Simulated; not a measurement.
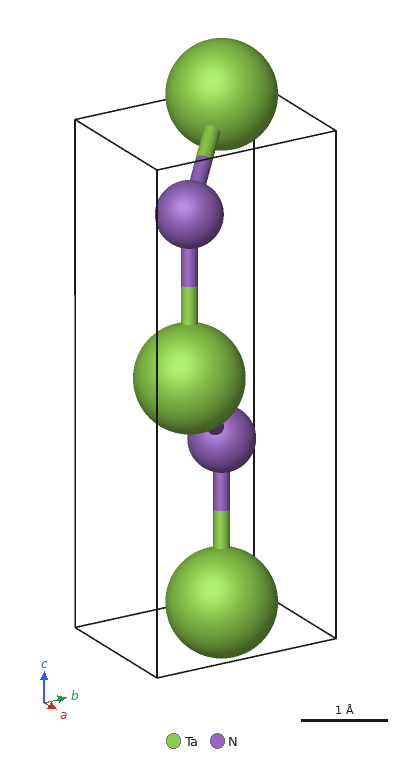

Ball-and-stick model, viewed slightly off an axis. Thin lines show the simulation cell, with boundary atoms drawn in all their periodic places.

```yaml
crystal:
  lattice:
    - [3.13446, 0.00000, 0.00000]
    - [-1.56723, 2.71452, 0.00000]
    - [0.00000, 0.00000, 6.08686]
  atoms:
    - { symbol: Ta, position: [0.33333, 0.66667, 0.03128] }
    - { symbol: Ta, position: [0.66667, 0.33333, 0.53128] }
    - { symbol: N, position: [0.33333, 0.66667, 0.35372] }
    - { symbol: N, position: [0.66667, 0.33333, 0.85372] }
```

Electronic-structure method: unnamed code, DFT r2SCAN, scalar-relativistic, plane waves, PAW. Parameters: E_cut = 500 eV, an 18×18×8 sampling of the Brillouin zone, Gaussian smearing of 0.1 eV, no spin polarisation.

**What are the atomic charges by Bader's partition?**

Ta +1.71 e; N -1.71 e.

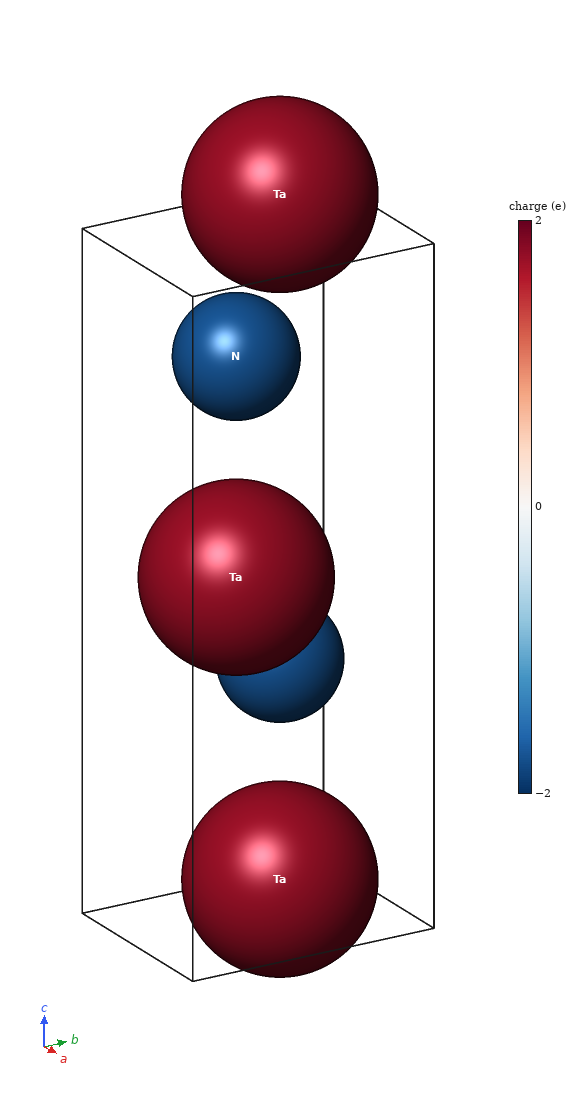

The atoms coloured by those charges.

Origin of the cell: a structure as deposited in the Crystallography Open Database. Earlier steps of the study may have refined or changed the cell and positions. It was the input of a calculation with the program.

A run of the r2SCAN single point behind this (4 atoms in its input) took 3.6 min of wall time on one thread of AMD EPYC 7R43 (Zen 3), with a peak memory of 0.87 GiB. Command: `dft run input.yaml --threads 1 --pin off --max-ram 2560MiB --backend cpu --events-out ev --progress --plain --runs-dir out`. The host was shared with other jobs. The program was a development build.
